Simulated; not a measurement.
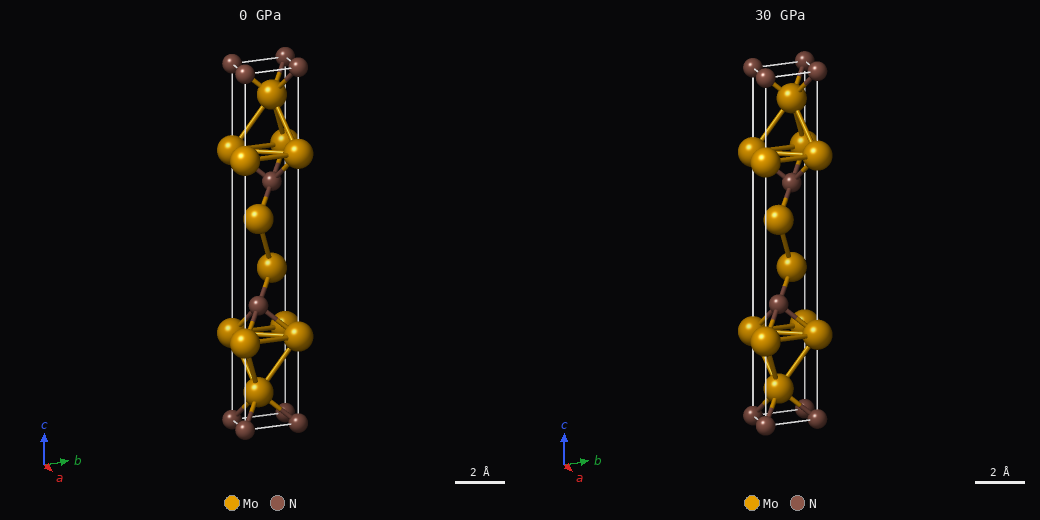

Mo₂N, space group R-3m (No. 166), relaxed (cell and atoms) under a series of hydrostatic pressures; the conventional cell is drawn at the lowest and the highest, to one scale (sticks follow a distance rule). The start was a structure listed in the Materials Project. It needn't be the stable form of this composition.

Alike in all runs: unnamed code; functional PBEsol; potentials built-in PAW; cutoff 420 eV; k mesh 11 × 11 × 11 on the run's cell of 3 atoms; occupations fermi-dirac, width 0.05 eV; no spin polarisation; no spin-orbit coupling.

```tsv
pressure (GPa)	volume (Å³/atom)	a (Å)	c (Å)
0.0	11.743	2.876	14.759
2.0	11.673	2.870	14.732
5.0	?	?	?
10.0	11.414	2.847	14.632
20.0	11.129	2.822	14.521
30.0	10.876	2.799	14.423
```

### What equation of state do the given rows imply, and what volume does it predict for the missing row?

The fit gives V0 = 11.74 Å³/atom, B0 = 331 GPa and B0′ = 4.4, which puts the volume at 5.0 GPa at 11.57 Å³/atom. The run gave volume 11.573 Å³/atom; a 2.861 Å; c 14.693 Å.

### Which axis yields most up to 30 GPa?

The a axis: a −2.6 %, c −2.3 %, against −7.4 % in volume.

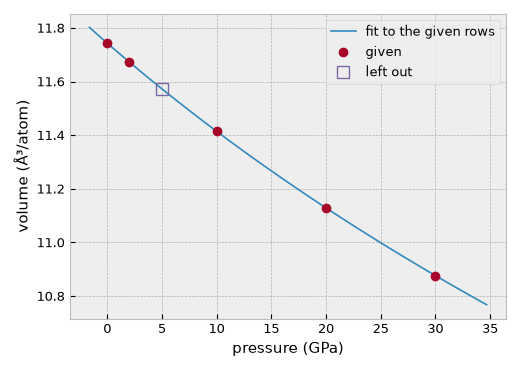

Volume against pressure, with the fit. The structure was kept in its own symmetry, so a change to another phase within this range wouldn't be seen.

Caveat: the plane-wave basis is chosen anew once the cell has moved, so the energies of steps on either side of that aren't comparable.

Timing: 6 timed runs behind this (PBEsol cell relaxation; inputs of 3 atoms) took 53 to 65 s of wall time each (median 59 s), on 2 threads of AMD EPYC (Zen 3). Launch command: `dft run input.yaml --threads 2 --pin off --max-ram 5632MiB --backend cpu --events-out ev --progress --plain --runs-dir out`. The hosts were shared, so the times are rough. The program was a development build.
